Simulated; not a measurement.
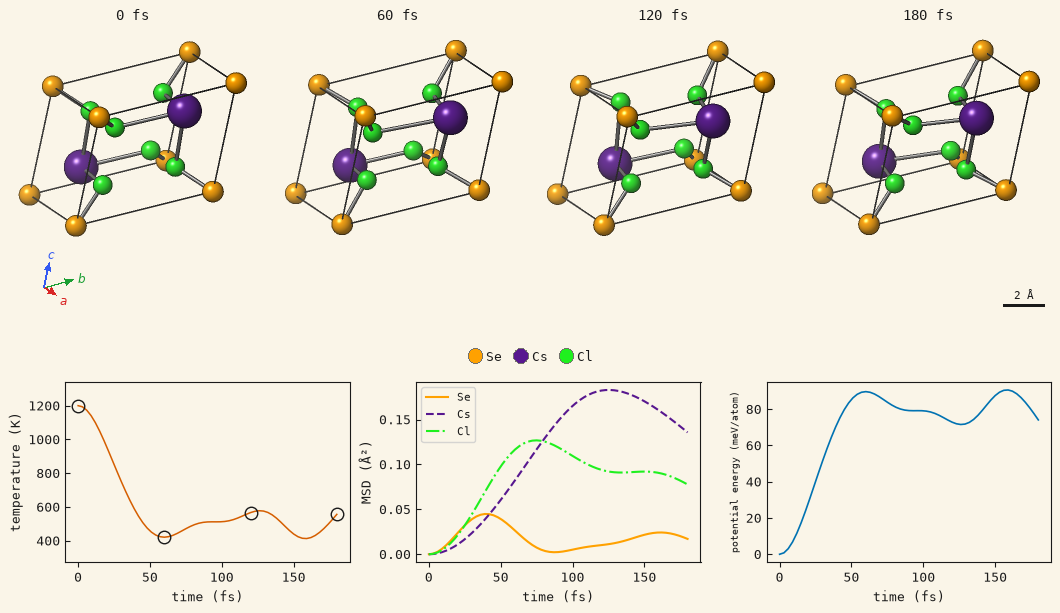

First-principles dynamics of a 9-atom cell of Cs2SeCl6 (set up in Fm-3m), 180 fs long. Frames and the history of the run. The picture is a ball-and-stick view of the reduced simulation cell, seen slightly off an axis. Bonds to atoms that aren't drawn are left out. Lengths and directions refer to the drawn axes.

The calculation used DFT, PAW plane waves, PBE. Run with plane-wave cutoff 350 eV; k-point mesh 3 × 3 × 3; Fermi-Dirac smearing 0.15 eV; constant energy (NVE); velocities drawn for 1200 K; time step 3 fs.

Describe the run.

Answer. Root-mean-square distances from the starting positions over the second half, with the common drift of all atoms taken out: Cs 0.41 Å, Cl 0.31 Å, Se 0.12 Å. The run lasts only 180 fs, too short to tell vibration from diffusion. The mean temperature in the second half is 506 K (standard deviation 51 K). The potential energy still changes at the end, so equilibrium isn't shown. The potential energy in the second half lies on average 79.8 meV per atom above the first frame. The total energy stays between 0 and 0.15 meV per atom of its start. A straight-line fit has a slope that amounts to +0.035 meV per atom over 180 fs (under 0.1 % of the mean kinetic energy), and the ripple about it is 0.1 % of the kinetic energy's fluctuation. With a drift under 2 % and a ripple under 7 %, the integration is accurate. The settings are unsound, so the numbers of this run aren't to be trusted.

Limits of the set-up: the cutoff lies below the recommended one.

The run took 4.1 min on 2 threads of Arm Neoverse V1, with other jobs on the host, peak memory 0.55 GiB.
